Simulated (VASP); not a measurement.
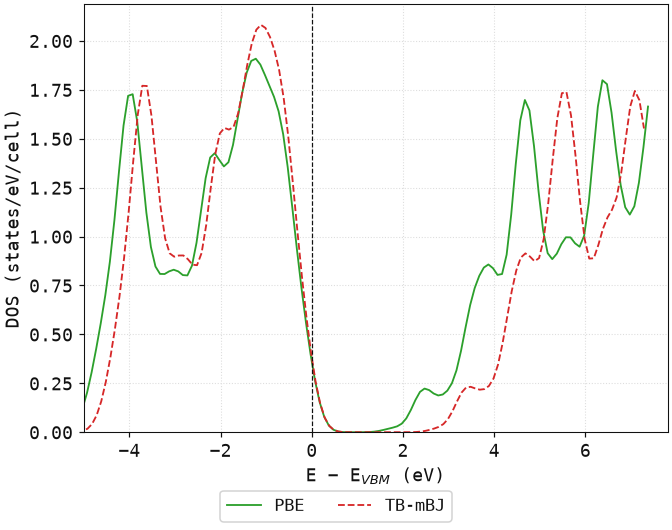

Total densities of states of rocksalt MgSe, space group Fm-3m (No. 225), 2 atoms in the primitive cell (cubic a = 5.451 Å), by two methods on the same cell. The DOS curves are built from the levels of the k mesh with Gaussians 0.55 eV wide, which also blur the band edges; ripples of that width can come from the mesh. Each is counted from its own valence-band top.

What changes from one method to the other?

Answer. PBE gives a gap of 1.80 eV and TB-mBJ gives a gap of 2.78 eV.

Settings. PBE: VASP PAW PBE potentials, release 64 (Se_GW, Mg_GW), no spin polarisation, no spin-orbit coupling, 8×8×8 k mesh, 450 eV cutoff, Gaussian smearing of 0.02 eV (VASP 6.6.1). TB-mBJ: VASP PAW PBE potentials, release 64 (Se, Mg), no spin polarisation, no spin-orbit coupling, 8×8×8 k mesh, 520 eV cutoff, Gaussian smearing of 0.02 eV (VASP 6.6.1).

Gaps are the smallest over all k points computed. Spin-orbit coupling is left out, which matters for Se. The cell was derived from a database entry in an earlier step, so it needn't be the measured one. LDA, GGA and most meta-GGA functionals understate gaps. TB-mBJ: the PAW data sets were made with another functional. TB-mBJ: this is a model potential built to give gaps, with no total energy.

Wall time of the runs with 2 atoms in the input: PBE band structure, 29 s; TB-mBJ band structure, 89 s. They ran on one MPI rank of Intel Xeon Platinum 8488C (Sapphire Rapids). Launch command: `mpirun -np 1 vasp_std > vasp.out`. The times give a sense of scale, and aren't a controlled comparison. The hosts were shared, so the times are rough.
